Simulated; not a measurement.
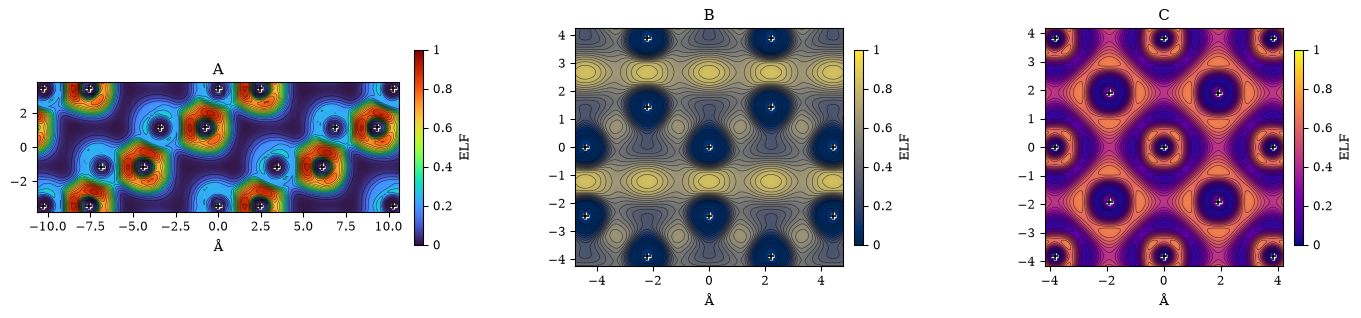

The electron localisation function of 3 systems, each on a plane through atoms (crosses mark nuclei in the plane).

These are results of DFT r2SCAN, scalar-relativistic, plane waves, PAW, not measurements.

System 1: Al2Cu, the (110) plane of the conventional cell. Space group I4/mcm; a cell that goes back to a database of computed crystals (as listed there, or changed since), not necessarily the ambient phase; computed pressure about 50 GPa in this cell; computed without spin polarisation.

```yaml
crystal:
  lattice:
    - [5.51094, 0.00000, 0.00000]
    - [0.00000, 5.51094, 0.00000]
    - [0.00000, 0.00000, 4.42126]
  atoms:
    - { symbol: Al, position: [0.15719, 0.34281, 0.00000] }
    - { symbol: Al, position: [0.65719, 0.84281, 0.50000] }
    - { symbol: Al, position: [0.65719, 0.15719, 0.00000] }
    - { symbol: Al, position: [0.15719, 0.65719, 0.50000] }
    - { symbol: Al, position: [0.34281, 0.84281, 0.00000] }
    - { symbol: Al, position: [0.84281, 0.34281, 0.50000] }
    - { symbol: Al, position: [0.34281, 0.15719, 0.50000] }
    - { symbol: Al, position: [0.84281, 0.65719, 0.00000] }
    - { symbol: Cu, position: [0.00000, 0.00000, 0.75000] }
    - { symbol: Cu, position: [0.50000, 0.50000, 0.25000] }
    - { symbol: Cu, position: [0.00000, 0.00000, 0.25000] }
    - { symbol: Cu, position: [0.50000, 0.50000, 0.75000] }
```

System 2: InGaP2, the (110) plane of the conventional cell. Space group R3m; a cell that goes back to a database of computed crystals (as listed there, or changed since), not necessarily the ambient phase; not relaxed (largest force 0.4 eV/Å).

```yaml
crystal:
  lattice:
    - [3.98933, 0.00000, 0.00000]
    - [-1.99467, 3.45486, 0.00000]
    - [0.00000, 0.00000, 20.56105]
  atoms:
    - { symbol: In, position: [0.33333, 0.66667, 0.16691] }
    - { symbol: In, position: [0.00000, 0.00000, 0.50025] }
    - { symbol: In, position: [0.66667, 0.33333, 0.83358] }
    - { symbol: Ga, position: [0.00000, 0.00000, 0.00022] }
    - { symbol: Ga, position: [0.66667, 0.33333, 0.33355] }
    - { symbol: Ga, position: [0.33333, 0.66667, 0.66689] }
    - { symbol: P, position: [0.00000, 0.00000, 0.11958] }
    - { symbol: P, position: [0.66667, 0.33333, 0.45291] }
    - { symbol: P, position: [0.33333, 0.66667, 0.78624] }
    - { symbol: P, position: [0.33333, 0.66667, 0.29662] }
    - { symbol: P, position: [0.00000, 0.00000, 0.62996] }
    - { symbol: P, position: [0.66667, 0.33333, 0.96329] }
```

System 3: TiAl3, the (001) plane of the conventional cell. Space group I4/mmm; a cell that goes back to a database of computed crystals (as listed there, or changed since), not necessarily the ambient phase; computed without spin polarisation.

```
Ti Al
1.0
     3.82400    0.00000    0.00000
     0.00000    3.82400    0.00000
     0.00000    0.00000    8.56383
Ti Al
2 6
Direct
  0.00000 0.00000 0.00000
  0.50000 0.50000 0.50000
  0.00000 0.00000 0.50000
  0.50000 0.50000 0.00000
  0.00000 0.50000 0.25000
  0.50000 0.00000 0.75000
  0.50000 0.00000 0.25000
  0.00000 0.50000 0.75000
```

Match each panel to its system.

Answer. Panel A is system 2, InGaP2: the plane holds In, Ga and P. Ga–P (2.43 Å): the ELF peaks at about 0.90 in the valence shell of P, 0.8 Å from its nucleus, and is about 0.80 at the midpoint. Panel B is system 1, Al2Cu: the plane holds Al. Al–Al (2.45 Å): the ELF peaks at about 0.85 between the atoms. Panel C is system 3, TiAl3: the plane holds Ti and Al. Ti–Al (2.70 Å): the ELF is about 0.35 at the midpoint.

Run times: 3 timed runs behind this (inputs of 4 to 6 atoms) needed 2.3 to 3 min of wall time each, on one thread of Arm Neoverse V1. Of these: r2SCAN single point, 2.3 min; r2SCAN cell relaxation, 2.6 min. Launch command: `dft run input.yaml --threads 1 --pin off --max-ram 2560MiB --backend cpu --events-out ev --progress --plain --runs-dir out`. This isn't a like-for-like benchmark. The hosts were shared, so the times are rough. The program was a development build.
